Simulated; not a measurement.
MnS

```
CELL_PARAMETERS angstrom
2.73000 2.73000 0.00000
-2.73000 2.73000 0.00000
0.00000 0.00000 5.60000
ATOMIC_POSITIONS crystal
Mn 0.00000 0.00000 0.00000
Mn 0.50000 0.50000 0.50000
S 0.00000 0.50000 0.25000
S 0.50000 0.00000 0.75000
```

Space group I-4m2; changed on purpose from its base cell (strain -0.025 along x and y, +0.000 along z, atoms carried along); spin-polarised.

Theory: DFT PBEsol, scalar-relativistic, plane waves, PAW.

Core electrons are frozen (PAW), and the valence fields are smoothed inside the atomic spheres.

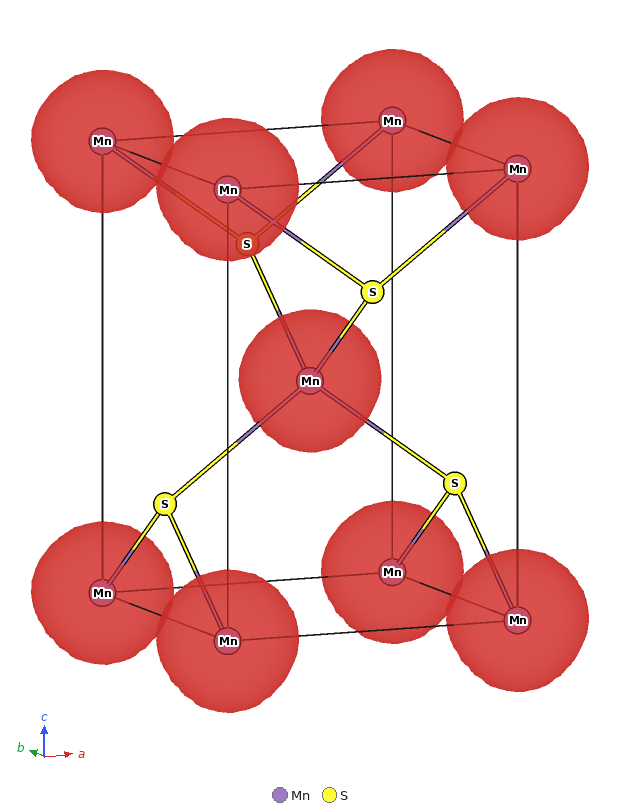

Figure 1. Isosurfaces of the spin density at +0.3 (red) and −0.3 e/Å³ (blue), seen slightly off an axis. Sticks mark near contacts.

Describe the spin distribution.

Answer. The spin density sits on Mn: +4.0 μB (×2) in one cell of 4 atoms, with smaller moments on other sites: S (up to +0.10 μB): parallel moments, as they must be, since the calculation's own cell holds one magnetic site. The cell of the calculation (2 atoms) carries 4.7 μB of net spin moment. Only one sign reaches the isovalue.

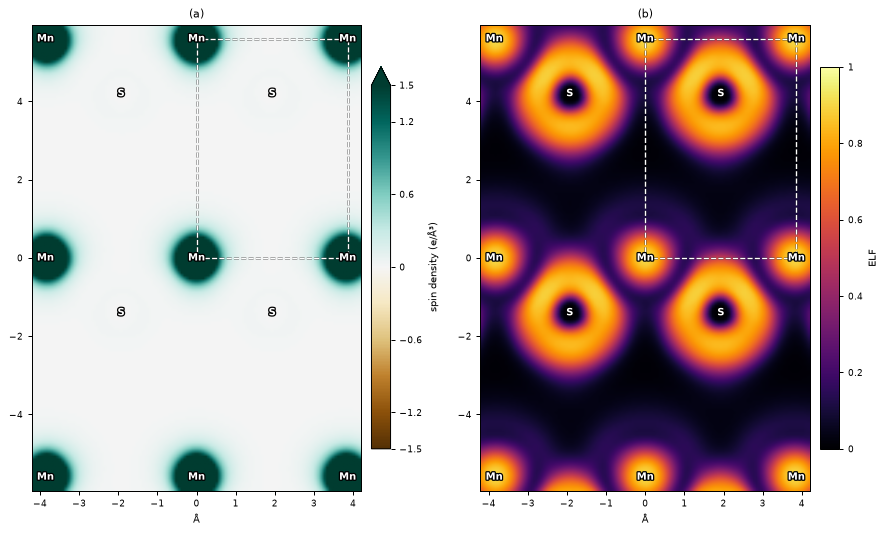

Figure 2. (a) spin density; (b) electron localisation function on the (010) plane of the conventional cell.

What do the fields say about this system?

Answer. The section cuts through Mn and S sites.
Mn–S (2.38 Å): the ELF peaks at about 0.90 in the valence shell of S, 0.8 Å from its nucleus, and is about 0.50 at the midpoint.
The features right at Mn lie inside the PAW spheres, where the map follows smoothed inner orbitals and isn't to be read closely.

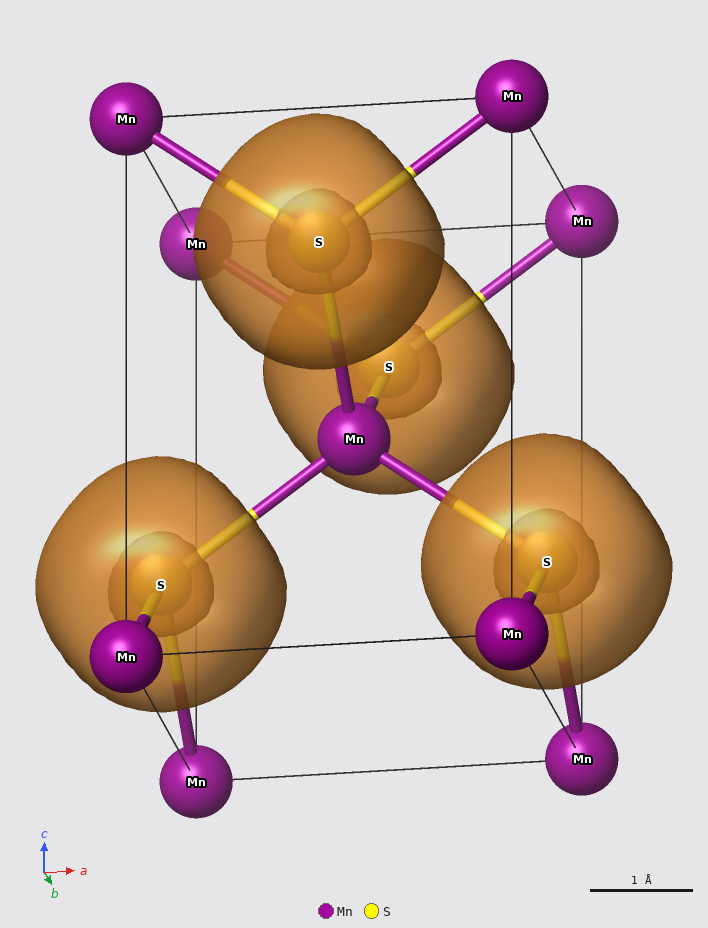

Figure 3. Isosurface of the ELF at 0.65 (orange), seen at an oblique angle. Only the valence region is drawn (cores and ρ < 0.01 e/Å³ removed). Sticks mark near contacts.

Describe the localisation domains.

Answer. At this value the surface marks out two regions wrapped around S (the valence shell of each), counted in one cell of 4 atoms. Any copies at cell faces, edges or corners count once.

Metal or insulator at this level of theory?

Answer. It has no gap at the Fermi level in this calculation; for some compounds with open d or f shells that is a failure of the functional, or of the magnetic order tried, and not a property.

The PBEsol single point behind this (2 atoms in its input) took 59 s (wall time) on one thread of Arm Neoverse V1, with a peak memory of 0.58 GiB. The command was `dft run input.yaml --threads 1 --pin off --max-ram 2560MiB --backend cpu --events-out ev --progress --plain --runs-dir out`. The host was shared, and the program was a development build.
